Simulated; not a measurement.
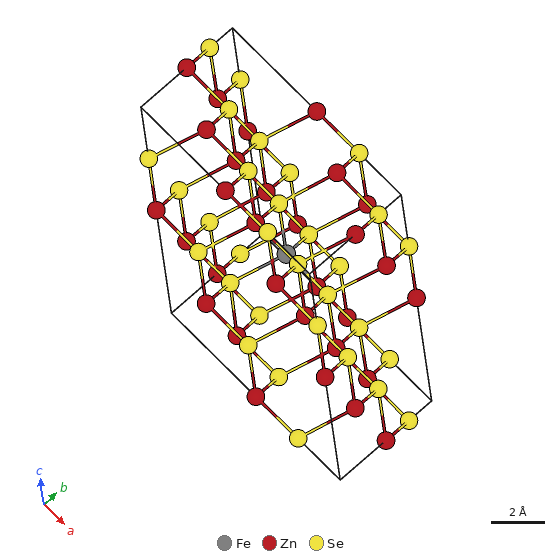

Structure drawing (ball-and-stick), viewed slightly off an axis. Atoms at the boundary of the supercell (the box) are drawn once for each face, edge or corner they touch. The host is ZnSe, in a cell of 32 sites, and the cell carries a charge of +1.

> Name the defect and give its surroundings.

Iron on a zinc site (a substitutional impurity). It is bonded to four Se in a tetrahedral arrangement at about 2.4 Å.

Computational set-up: unnamed code, DFT PBE, scalar-relativistic, plane waves, PAW, a 420 eV plane-wave basis, 2×2×2 k-mesh, Gaussian smearing of 0.01 eV, collinear spins.

> Does the defect leave unpaired spin?

Yes, a net moment of 5.0 μB per cell in this solution.

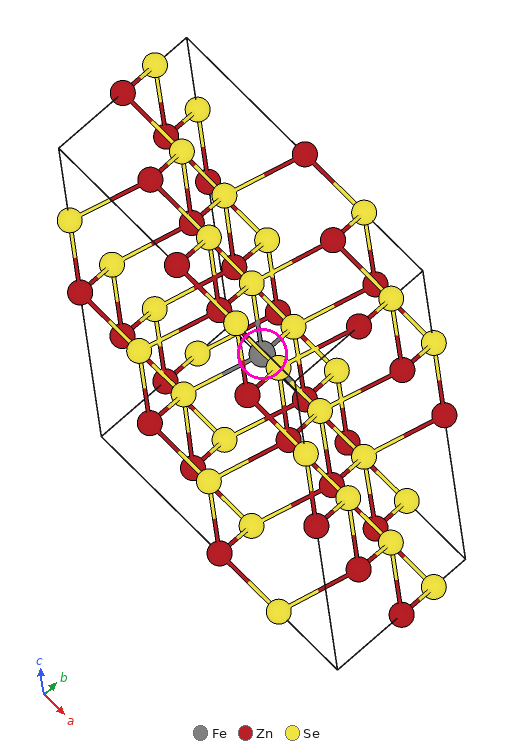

The same cell with a ring at the defect's site.

The atoms were relaxed in the host's cell with DFT PBE, scalar-relativistic, plane waves, PAW.

Timing: the PBE relaxation behind this (32 atoms in its input) took 5.6 min (wall time) on 4 threads of Arm Neoverse V2, with a peak memory of 4.3 GiB. The machine was shared, and the program was a development build.
